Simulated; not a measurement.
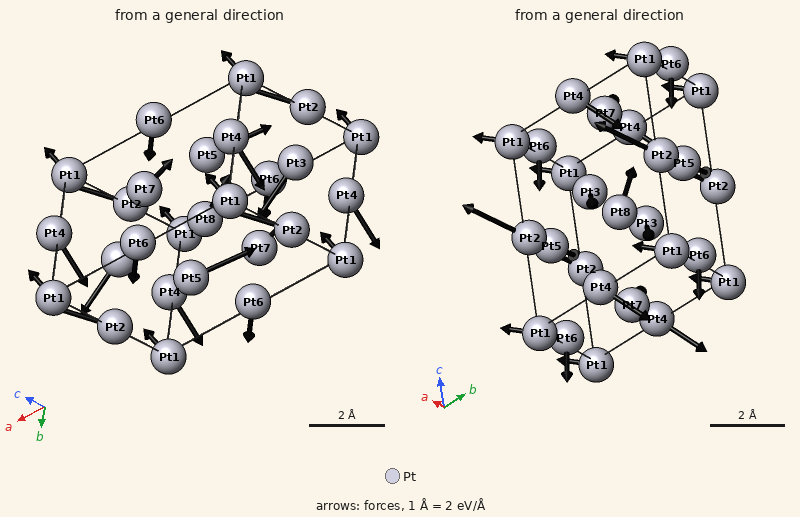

Spheres-only drawing of the structure, looking from two general directions. The parallelepiped is the cell (the run's own, in a reduced setting). The arrows are the computed forces on the atoms.

System: Pt. The calculation used an electronic-structure code, DFT PBE, scalar-relativistic, plane waves, PAW, with a basis cut at 420 eV, k-points about 0.14 Å⁻¹ apart, Gaussian smearing of 0.15 eV, no spin polarisation.

### Is this an equilibrium geometry?

No. The atoms still feel forces of up to about 3.6 eV/Å, far above a usual threshold of 0.01 to 0.03 eV/Å.

### Which atom is furthest from force balance?

Pt2, about 3.6 eV/Å.

The cell started as a measured structure from the Crystallography Open Database. The cell was then strained or its atoms displaced on purpose. A calculation with the program used it as input.

Timing: the PBE single point behind this (8 atoms in its input) took 3.3 min of wall time on 2 threads of Arm Neoverse V2, with a peak memory of 3.1 GiB. The host was shared with other jobs. The program was a development build.
